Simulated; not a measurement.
**Energy of Au along an even scaling of the cell**

System: Au (P-1, 2 atoms in the cell).
Method: Kohn-Sham DFT of a periodic cell, PBE, built-in PAW, no spin polarisation.

The 5 runs differ only in the geometry, by an even scaling of the cell at fixed fractional positions. The structure derives from a Materials Project entry.

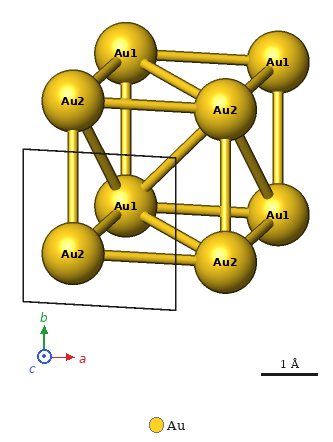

Figure 1. The structure of run 3 (ball-and-stick view of the cell of the calculation, repeated 2 × 2 × 1, along the c axis; atoms are numbered from 1 in the order of the input).

**Input of run 3**
```yaml
crystal:
  lattice:
    - [2.8341352242, 0.0, 0.0]
    - [-0.0130411464, 2.838856819, 0.0]
    - [-1.1454275711, -1.1932615928, 4.9566243481]
  atoms:
    - { symbol: Au, position: [0.672862, 0.665962, 0.274055] }
    - { symbol: Au, position: [0.327138, 0.334038, 0.725945] }
hamiltonian:
  xc: pbe
  pseudopotentials: { kind: paw }
kpoints:
  mp_grid: { grid: [10, 10, 6] }
scf:
  occupations: { method: fermi_dirac, width: 0.05 }
output:
  forces: true
  stress: true
  eigenvalues: true
```

Command:
```bash
dft run input.yaml --threads 2 --pin off --max-ram 5120MiB --backend cpu --events-out ev --progress --plain --runs-dir out
```

Lattice vectors (Å) and fractional positions of run 3:
```
   2.834135    0.000000    0.000000
  -0.013041    2.838857    0.000000
  -1.145428   -1.193262    4.956624
Au  0.672862  0.665962  0.274055
Au  0.327138  0.334038  0.725945
```

Run 4 differs from it as follows:
```diff
-    - [2.8341352242, 0.0, 0.0]
-    - [-0.0130411464, 2.838856819, 0.0]
-    - [-1.1454275711, -1.1932615928, 4.9566243481]
+    - [2.8525392154, 0.0, 0.0]
+    - [-0.0131258315, 2.8572914708, 0.0]
+    - [-1.1528656209, -1.2010102618, 4.9888111224]
```

**Results, with one run withheld**

| run | volume per atom (Å³) | free energy per atom, from the lowest run given (meV) | pressure (GPa) |
| --- | --- | --- | --- |
| 1 | 18.767 | 8.51 | 4.53 |
| 2 | 19.549 | 0.00 | −0.79 |
| 3 | 19.940 | 4.61 | −2.94 |
| 4 | 20.331 | ? | ? |
| 5 | 20.722 | 27.88 | −6.43 |

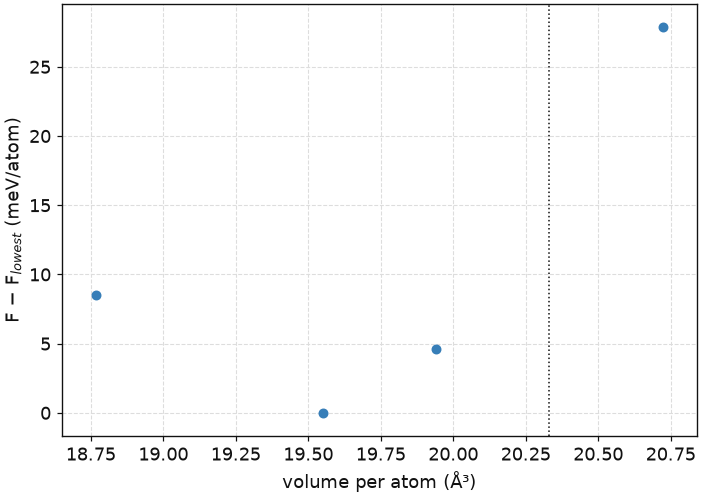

Figure 2. Free energy per atom of the runs given; the dotted line marks run 4.

Fit the runs given and predict run 4.

A quadratic polynomial in V^(−2/3) (the Birch–Murnaghan form), fitted to the 4 runs given, misses them by at most 0.10 meV per atom. With x = V^(−2/3) − 0.13699 Å⁻², it reads F = 1.4059 − 2286.7 x + 8.2888e+05 x² (meV per atom). At run 4 it gives 13.94 meV per atom, and the run itself gives 14.12. The slope of the fit gives a pressure −dF/dV of −4.82 GPa there, and the run prints −4.81 GPa. The fit has its minimum at 19.429 Å³ per atom, where V d²F/dV² gives 116 GPa. Cell shape and fractional positions are held, so this is the stiffness under even scaling; the relaxed bulk modulus wasn't computed.

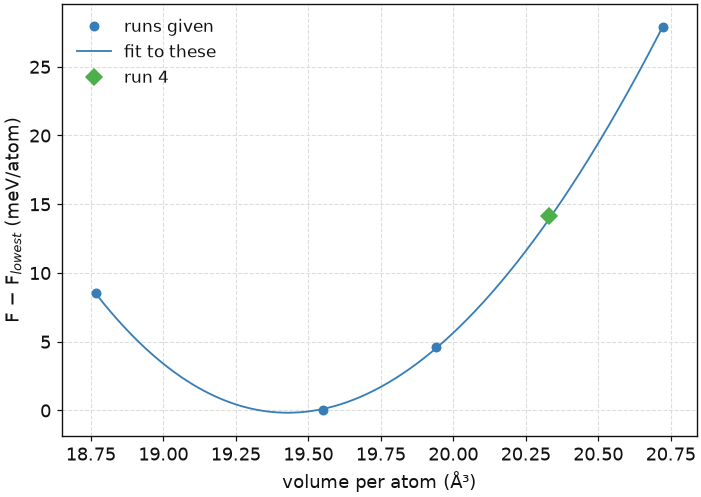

Figure 3. The fit and the withheld run.

**Output, shortened to warnings, some set-up lines, iterations and results (run 4)**
```
Basis set: ecut = 420 eV, 795 PW (Γ), exchange–correlation on 40×40×72 points (8 copies of the dense FFT grid, shifted against one another)
Symmetry: 2 space group operations
k-points: 304 of 600
Initial density: superposition of atomic densities (neutral atoms: chi_scale 0, normalization atom), corrected by the library's trained network
[...]
SCF iter   1: F=—  HF=-26298.414165 eV  |F-HF|=—  |Δ(HF+E_count)|=         —  Δρ=2.06e-3  dr2=6.89e-4  ethr=1.77e-3  ⟨swp⟩=5.4  Hψ=26941  notcnv=0
SCF iter   2: F=—  HF=-26298.415836 eV  |F-HF|=—  |Δ(HF+E_count)|=   1.67e-3  Δρ=1.25e-3  dr2=2.60e-4  ethr=1.81e-6  ⟨swp⟩=3.1  Hψ=17466  notcnv=0
SCF iter   3: F=—  HF=-26298.416152 eV  |F-HF|=—  |Δ(HF+E_count)|=   3.16e-4  Δρ=1.48e-4  dr2=6.11e-6  ethr=6.84e-7  ⟨swp⟩=2.0  Hψ=10267  notcnv=0
SCF iter   4: F=—  HF=-26298.416151 eV  |F-HF|=—  |Δ(HF+E_count)|=   5.09e-7  Δρ=3.83e-5  dr2=6.84e-7  ethr=1.61e-8  ⟨swp⟩=2.2  Hψ=10062  notcnv=0
SCF iter   5: F=-26298.416152 eV  HF=-26298.416152 eV  |F-HF|=2.93e-8  |Δ(HF+E_count)|=   3.45e-7  Δρ=1.28e-5  dr2=8.29e-8  ethr=1.80e-9  ⟨swp⟩=2.0  Hψ=9503  notcnv=0
SCF iter   6: F=-26298.416152 eV  HF=-26298.416152 eV  |F-HF|=4.58e-10  |Δ(HF+E_count)|=   4.09e-8  Δρ=4.13e-6  dr2=7.04e-9  ethr=2.18e-10  ⟨swp⟩=2.7  Hψ=24642  notcnv=0
SCF 1 converged in 6 iterations: F = -26298.416152 eV  dr2 = 7.04e-9
SCF converged after 6 iterations
Free energy (F): -26298.416152 eV
Harris-Foulkes:  -26298.416152 eV  (|F-HF|=4.58e-10)
Internal energy: -26298.412499 eV  (E = F + TS)
E sigma→0 (E₀):  -26298.414326 eV
Entropy (-TS):   -0.003652 eV (-1.826 meV/atom)
Fermi energy:    16.043381 eV
--- Per-component energies (eV) ---
  E_band       = -561.892083
  E_kinetic    = 1207.151229
  E_local      = -4083.982673  (includes V_loc(G=0)·N_el)
  E_nonlocal   = 148.585718
  E_hartree    = 1719.071819
  E_xc         = -454.316404
  E_vxc        = -548.065908  (∫ρ·V_xc dr)
  E_paw        = -19413.625425  (= ΣΔE_a)
  E_vpaw       = -723.726073  (= ΣTr[D̂ρ^β])
  E_aug_tail   = 0.002876  (compensation charges beyond the density's cutoff)
  E_ewald      = -5421.299639
  E_smearing   = -0.003652  (= −TS)
  E_closure    = 0.000000  (closes the sum)
  Σ components = -26298.416152   (vs F -26298.416152, Δ=0.00e0)
--- Forces (eV/Å), atoms counted from 1 ---
  atom   1  Au     0.02128660     0.01852052     0.08001029
  atom   2  Au    -0.02128660    -0.01852052    -0.08001029
  max |Σ_I F_I| component: 0.00e0 eV/Å
--- Stress (GPa, compression-positive) ---
       -5.328909       0.183980       0.486020
        0.183980      -5.532206       0.375479
        0.486020       0.375479      -3.565763
  P = ⅓ Tr σ = -4.8090 GPa (-48.090 kbar)
```

Notes: Spin–orbit coupling is left out, which matters for Au.

Run times: 5 timed runs behind this (PBE single point; inputs of 2 atoms) took 5.2 to 5.7 s of wall time each (median 5.5 s), on 2 threads of Arm Neoverse V1. The hosts were shared with other jobs. The program was a development build.
